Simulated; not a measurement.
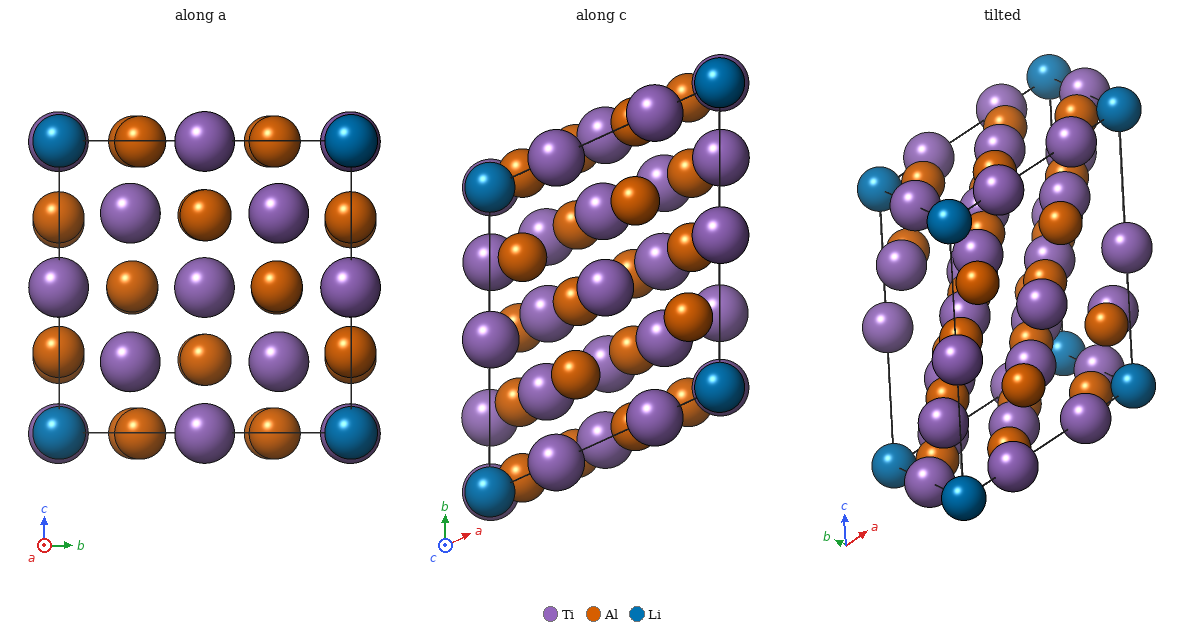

A spheres-only rendering, viewed along the a axis, along the c axis and slightly off an axis. The lines enclose the simulation cell; boundary atoms appear with their images. Cell: a = 8.157 Å, b = 8.962 Å, c = 8.962 Å, α = 78.05°, β = 62.93°, γ = 62.93°.

In words:

This is LiTi₁₆Al₁₆. In the cell are 1 Li, 16 Ti, 16 Al, which makes 1 formula unit.

Source of the structure: a structure listed in the Materials Project, repeated into a supercell with a point defect put in. The atoms were relaxed in a fixed cell with DFT PBE, scalar-relativistic, plane waves, PAW.

Time and hardware: the PBE relaxation behind this took 10 min of wall time on 4 threads of Intel Xeon 6975P-C (Granite Rapids). Shared host; development build.
